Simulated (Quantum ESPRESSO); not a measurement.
System: P, space group Cmce (No. 64), 4 atoms in the primitive cell.

```
P
1.0
     1.64774   -5.46504    0.00000
     1.64774    5.46504    0.00000
     0.00000    0.00000    4.54364
P
4
Direct
  0.90414 0.09586 0.58882
  0.09586 0.90414 0.41118
  0.59586 0.40414 0.08882
  0.40414 0.59586 0.91118
```

Method: r2SCAN, SG15 PBE 1.2, no spin polarisation, no spin-orbit coupling, 8×8×6 k mesh, 599 eV cutoff, Fermi-Dirac smearing of 0.05 eV (Quantum ESPRESSO).

What will the band structure look like? The path is Γ–X|S–R|A–Z–Γ–Y–X1–A1–T–Y|Z–T.

The material is gapped. The gap along this path is 0.21 eV and direct: both edges lie at Y. The top valence level at Y is a single band, not degenerate (spin aside). The top valence band spans 2.8 eV and the lowest conduction band 2.7 eV. The direct gaps are 3.38 eV at Z, 0.21 eV at Y and 3.76 eV at A1.

The potentials were made for another functional. LDA, GGA and most meta-GGA functionals understate gaps. In reduced coordinates of the cell that was run, X is (0.273, 0.273, 0), S is (0, 0.5, 0), R is (0, 0.5, 0.5), A is (0.273, 0.273, 0.5), Z is (0, 0, 0.5), Y is (−0.5, 0.5, 0), X1 is (−0.273, 0.727, 0), A1 is (−0.273, 0.727, 0.5) and T is (−0.5, 0.5, 0.5).

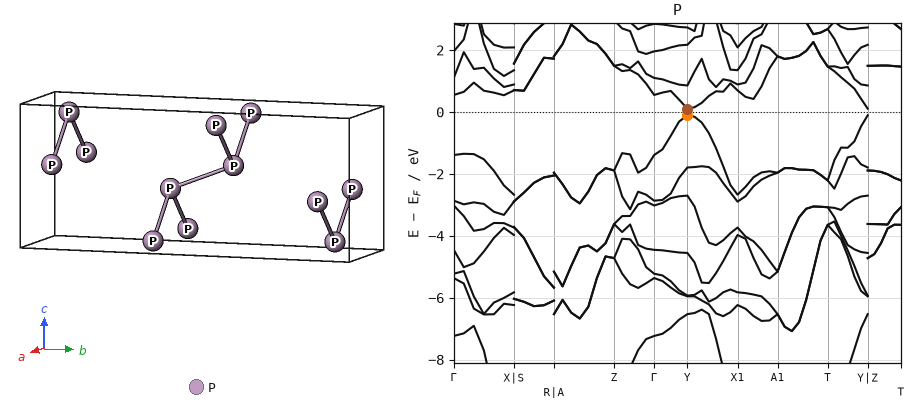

Band structure, beside the structure. Energies are counted from the Fermi level. The path has few k points, so lines between them are rough.

Run time: a run of the r2SCAN band structure behind this (4 atoms in its input) took 1.9 min on 4 MPI ranks of Intel Xeon 6975P-C (Granite Rapids). The host was shared with other jobs, which can slow a run. Quantum ESPRESSO was version 7.5.
